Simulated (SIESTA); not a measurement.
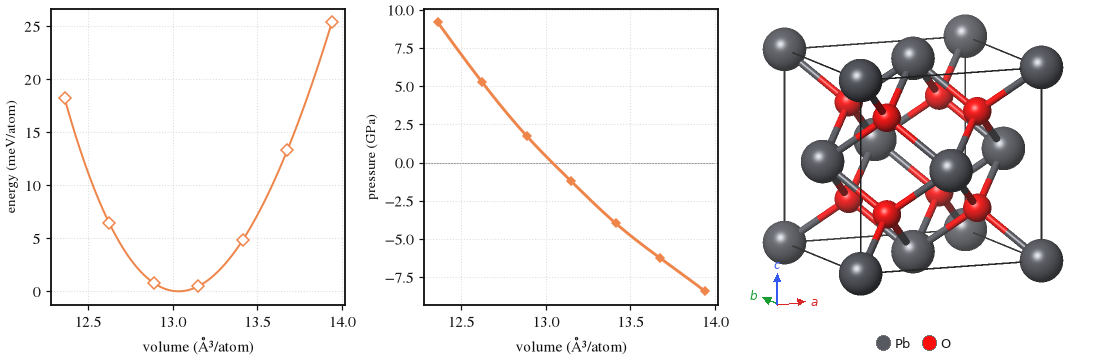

Figure. Energy and pressure against volume for PbO₂, space group Fm-3m (No. 225). The conventional cell is drawn beside the plot.

A third-order Birch–Murnaghan fit gives V0 = 13.04 Å³/atom, B0 = 150 GPa and B′ = 5.6. The energy is 18.23 meV/atom at volume 12.36 Å³/atom and 25.36 meV/atom at 13.94 Å³/atom; the lowest computed point is at volume 13.15 Å³/atom (0.46 meV/atom). The pressure falls from 9.18 GPa at volume 12.36 Å³/atom to −8.43 GPa at 13.94 Å³/atom, and changes sign near 13.04 Å³/atom.

Method: DFT in numerical atomic orbitals with pseudopotentials, no spin polarisation; energies at scaled volumes of the given cell, shape and fractions fixed, counted from the fit's minimum, third-order Birch-Murnaghan fit (SIESTA 5.4.2). Level: PBEsol.

- k mesh: 9×9×9
- occupations: Fermi–Dirac
- smearing width: 0.05 eV
- potentials: PseudoDojo 0.4 standard, converted to PSML, two zetas on semicore shells
- program settings: basis DZP, mesh cutoff 800 Ry

Cell as given: a = 3.821 Å, b = 3.821 Å, c = 3.821 Å, α = 60.00°, β = 60.00°, γ = 60.00°; 3 atoms.

Note: mulliken charges of long orbitals; spin-orbit coupling left out, heavy elements.

A run of the PBEsol equation of state behind this (3 atoms in its input) took 7.2 min (wall time) on one thread of Arm Neoverse V1. The host was shared with other jobs, which can slow a run.
